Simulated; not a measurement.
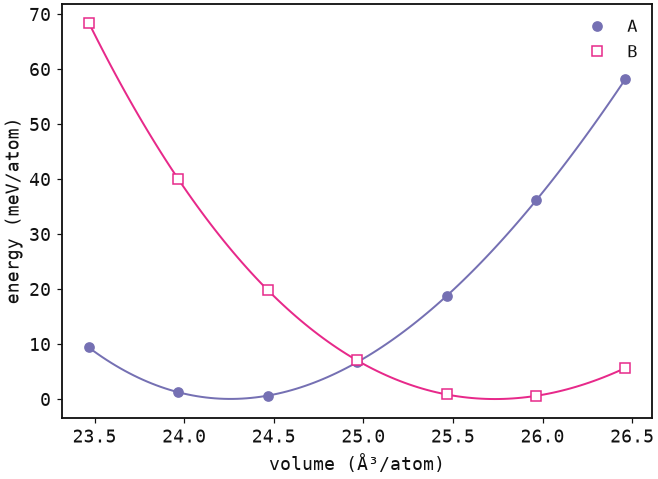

The figure compares two calculations of the energy against volume, each curve from its own zero. The first is for Te₂Mo, space group P6_3/mmc (No. 194).

The cell holds 6 atoms.

How it was computed, with an electronic-structure code: plane-wave DFT, spinors without magnetism; energies at scaled volumes of the given cell, shape and fractions fixed, counted from the fit's minimum, third-order Birch-Murnaghan fit. Level: LDA, spin-orbit coupling, no spin polarisation.

k mesh 9×9×2; occupations Fermi–Dirac; smearing width 0.05 eV; potentials built-in PAW; wave cutoff 420 eV; density cutoff 1680 eV.

In the second, the level changes from LDA to PBE.

> Which of A and B is the second calculation, and what did the change do?

B. The equilibrium volume rises from 24.26 to 25.73 Å³/atom (+6.1 %) and the bulk modulus falls from 109 to 93 GPa (−15 %). As usual, the local density approximation binds more tightly than this gradient-corrected functional.

For both, limits of the calculation: the atomic fractions, and in a volume scan the shape, are frozen while scaling, which makes layered, chain and framework solids too stiff.

V0 and the bulk modulus come from third-order Birch–Murnaghan fits.

Run times: 16 timed runs behind this (inputs of 6 atoms) took 38 s to 5.5 min of wall time each (median 48 s), on 2 threads of Arm Neoverse V1. Of these: LDA single point with spin-orbit coupling (7 runs), 38 to 63 s each; PBE equation of state with spin-orbit coupling, 5.5 min. Each time covers all that its run computed. The hosts were shared, and the program was a development build.
